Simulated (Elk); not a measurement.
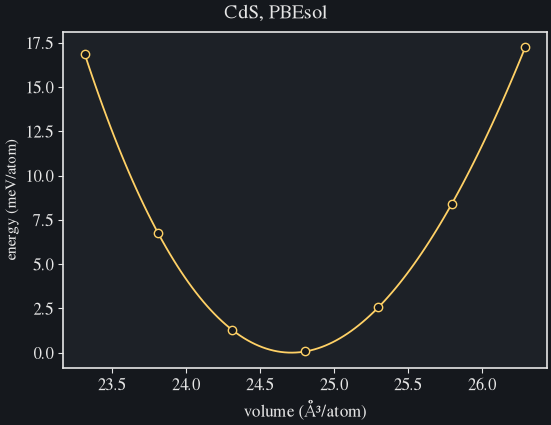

The plot gives the computed energy against volume for CdS, space group F-43m (No. 216).

Cell as given: a = 4.125 Å, b = 4.125 Å, c = 4.125 Å, α = 60.00°, β = 60.00°, γ = 60.00°; 2 atoms.

Method: all-electron LAPW DFT, no spin polarisation; energies at scaled volumes of the given cell, shape and fractions fixed, counted from the fit's minimum, third-order Birch-Murnaghan fit (Elk 11.2.3 (patched build)). Level: PBEsol.

k mesh 8×8×8; occupations Fermi–Dirac; smearing width 0.05 eV; potentials APW+lo converged; program settings rgkmax 10.

This calculation gives: equilibrium volume 24.72 Å³/atom and bulk modulus 61.4 GPa.

Now the level changes from PBEsol to LDA. Predict the effect.

The equilibrium volume falls from 24.72 to 23.86 Å³/atom (−3.5 %) and the bulk modulus rises from 61.4 to 68.0 GPa (+11 %).

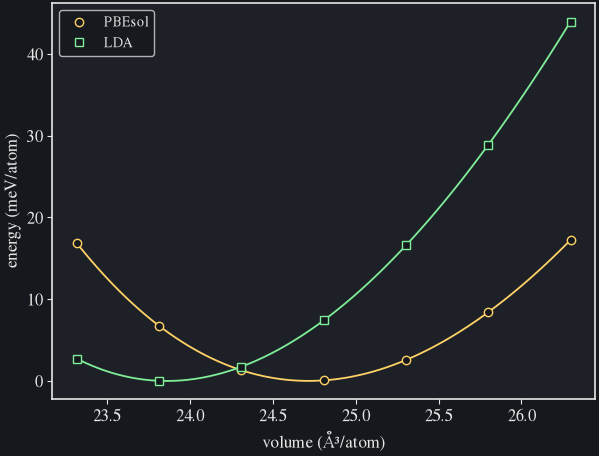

The two results together.

V0 and the bulk modulus come from third-order Birch–Murnaghan fits.

Wall times with 2 atoms in the input: LDA equation of state, 14 min on 2 threads of Intel Xeon Platinum 8488C (Sapphire Rapids); PBEsol equation of state, 19 min on 2 threads of Arm Neoverse V2. Launch command: `OMP_NUM_THREADS=2 elk`. The times give a sense of scale, and aren't a controlled comparison. The hosts were shared, so the times are rough.
